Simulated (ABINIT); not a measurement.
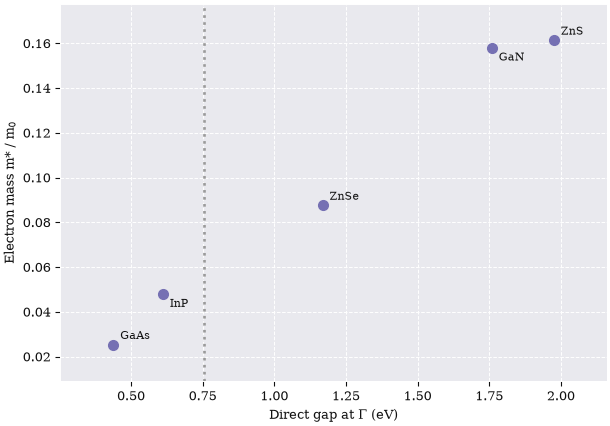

Electron mass at the conduction-band bottom at Γ (harmonic mean of the principal masses, from density-functional perturbation theory in ABINIT) against the direct gap on the same cell, functional and potentials, for zincblende compounds. No spin polarisation, no spin-orbit coupling; potentials: PseudoDojo NC SR PBE v0.4.1 standard, PseudoDojo NC SR PBEsol v0.4 stringent and PseudoDojo NC SR PBEsol v0.4.1 standard.

```csv
compound,functional,a (Å),gap at Γ (eV),m*/m0
GaAs,PBEsol,5.654,0.438,0.0254
InP,PBEsol,5.861,0.611,0.048
ZnSe,PBEsol,5.668,1.168,0.088
GaN,PBE,4.507,1.759,0.158
ZnS,PBEsol,5.404,1.975,0.161
```

Question: CdTe (PBEsol, a = 6.410 Å) has a gap of 0.753 eV (dotted line). Estimate its electron mass.

Answer: The two-band k·p rule m0/m* = 1 + Ep/Eg turns each pair into an energy Ep: GaAs 16.8, InP 12.2, ZnSe 12.2, GaN 9.4 and ZnS 10.3 eV, with a median of 12.2 eV. Ep varies from compound to compound, so the gap fixes the mass only roughly. With the median, m*/m0 = 1/(1 + 12.2/0.753) = 0.058. The run gives 0.060 (Ep = 11.7 eV), so the estimate is 3 % low.

This Ep is only what the two-band rule gives at this level of theory; tabulated Kane energies are larger. An understated gap makes such a mass too light. Spin-orbit coupling is left out, which matters for Te, In, Se and As. The usual form of GaN is wurtzite.

Timing: 12 timed runs behind this (inputs of 2 atoms) took 19 s to 2.4 min of wall time each (median 53 s), on 1 to 4 threads or MPI ranks of various AMD EPYC and Arm Neoverse processors. Of these: PBE single point, 19 s on one thread; PBEsol single point (5 runs), 21 to 91 s each on 1 to 4 threads or MPI ranks. Launch command of the longest: `abinit run.abi > log 2>&1`. Each time covers all that its run computed. The hosts were shared with other jobs.
